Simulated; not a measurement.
```
Cr Al N
1.0
     4.40317   -4.40317   -4.40317
    -4.40317   -4.40317    4.40317
    -4.40317    4.40317   -4.40317
Cr Al N
1 14 16
Direct
  0.25000 0.49950 0.24704
  0.25000 0.75772 0.00429
  0.99407 0.24190 0.73839
  0.25000 0.99913 0.74777
  0.00566 0.49510 0.50964
  0.00619 0.76595 0.25657
  0.74367 0.24203 0.99269
  0.98925 0.99456 0.99384
  0.74642 0.50013 0.75127
  0.75633 0.74835 0.49902
  0.51075 0.25531 0.25459
  0.75358 0.00371 0.25485
  0.50593 0.49783 0.99432
  0.49434 0.73944 0.75398
  0.49381 0.00977 0.50039
  0.97846 0.24745 0.49858
  0.01238 0.49480 0.24603
  0.00399 0.75565 0.00428
  0.75045 0.24917 0.75241
  0.99787 0.99844 0.75103
  0.75306 0.50332 0.50173
  0.74955 0.74872 0.25196
  0.50213 0.25057 0.00316
  0.74694 0.00026 0.99867
  0.52154 0.51899 0.77012
  0.48762 0.73243 0.48365
  0.25000 0.27229 0.22116
  0.49601 0.00166 0.25029
  0.25000 0.50263 0.00928
  0.25000 0.74819 0.75562
  0.25000 0.97500 0.50339
```

Computed without spin polarisation.

Method: DFT PBE, scalar-relativistic, plane waves, PAW.

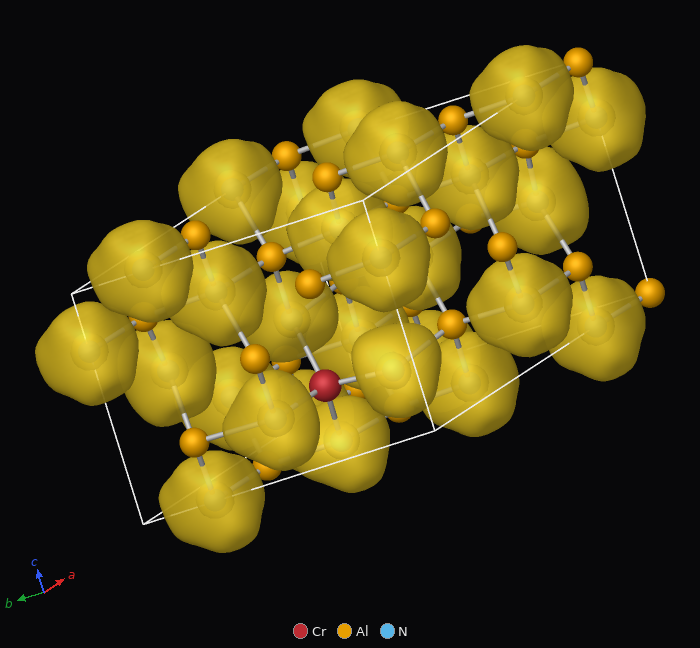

Al$_{14}$CrN$_{16}$ (cell with a defect). Isosurface of the ELF at 0.65 (yellow), seen at an oblique angle. Core shells and regions of very low density are left out. Sticks mark near contacts.

In a PAW calculation such maps are meaningful between the atoms, not at the nuclei.

**Identify the bonds, lone pairs and shells in this picture.**

At this value the surface marks out 16 regions on N in which the atom's valence shell and bonds are merged, counted in one cell of 31 atoms. Regions shared between cells count once. Along the contacts the grid gives the following. Cr–N (1.68 Å): the ELF peaks at about 0.80 in the valence shell of N, 0.5 Å from its nucleus, and is about 0.40 at the midpoint. Al–N (1.80 Å): the ELF peaks at about 0.85 in the valence shell of N, 0.9 Å from its nucleus, and is about 0.85 at the midpoint.

Run time: a run of the PBE relaxation behind this (31 atoms in its input) took 10 s (wall time) on 4 threads of AMD EPYC 9R45 (Zen 5), with a peak memory of 0.96 GiB. The command was `dft run input.yaml --threads 4 --pin off --max-ram 8192MiB --backend cpu --events-out ev --progress --plain --runs-dir out`. The host was shared, and the program was a development build.
